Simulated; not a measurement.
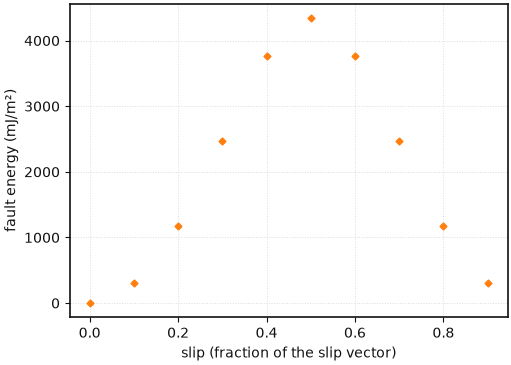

The picture above shows the fault energy against slip for SiC, space group P6_3mc (No. 186).

Starting cell:
```yaml
crystal:
  lattice:
    - [-1.53878, -2.66524, 0.00000]
    - [1.53878, -2.66524, 0.00000]
    - [0.00000, 0.00000, 10.07677]
  atoms:
    - { symbol: Si, position: [0.33333, 0.33333, 0.59404] }
    - { symbol: Si, position: [0.66667, 0.66667, 0.09404] }
    - { symbol: Si, position: [0.00000, 0.00000, 0.34409] }
    - { symbol: Si, position: [0.00000, 0.00000, 0.84409] }
    - { symbol: C, position: [0.33333, 0.33333, 0.40600] }
    - { symbol: C, position: [0.66667, 0.66667, 0.90600] }
    - { symbol: C, position: [0.00000, 0.00000, 0.15666] }
    - { symbol: C, position: [0.00000, 0.00000, 0.65666] }
```

Calculation: rigid slide of a crystal across a plane by tilting cell vector c, one fault a cell, unrelaxed, by plane-wave density functional theory with PAW datasets, free energies less that of the undisturbed cell; scalar-relativistic. Level: r2SCAN, no spin polarisation.

- wave cutoff: 500 eV
- k mesh: 8×8×3
- occupations: Gaussian
- smearing width: 0.05 eV
- k shift: (0, 0, 0) (mesh steps)
- start: relaxed
- height of the cut: 0 (fraction of cell vector c)
- slip vector: (1, 0) (multiples of cell vectors a and b)

The points at slip 0.6, 0.7, 0.8 and 0.9 follow from computed ones by symmetry.

From this curve and the settings, what does the calculation give for the shear traction and gap on the k mesh at the same points?

The shear traction goes from 0.00 GPa at slip 0.0 to −19.40 GPa at 0.9, not monotonically, with a high of 45.29 GPa at 0.3 and a low of −45.29 GPa at 0.7. The gap on the k mesh stays open and runs from 2.598 eV at slip 0.0 to 2.178 eV at 0.9, with its least value, 0.759 eV, at 0.4.

```tsv
slip (fraction of the slip vector)	shear traction (GPa)	gap on the k mesh (eV)
0.0	0.00	2.598
0.1	19.40	2.178
0.2	36.84	1.625
0.3	45.29	1.061
0.4	34.55	0.759
0.5	0.00	0.842
0.6	-34.55	0.759
0.7	-45.29	1.061
0.8	-36.84	1.625
0.9	-19.40	2.178
```

Limits of the calculation: odd k mesh can miss points on the zone edge.

Time and hardware: 6 of the runs behind this (r2SCAN single point; inputs of 8 atoms) needed 1.9 to 9.8 s of wall time each (median 7.8 s), on 2 threads of AMD EPYC 9R45 (Zen 5). Launch command: `dft run input.yaml --threads 2 --pin off --max-ram 5120MiB --backend cpu --events-out ev --progress --plain --runs-dir out`. The hosts were shared, and the program was a development build.
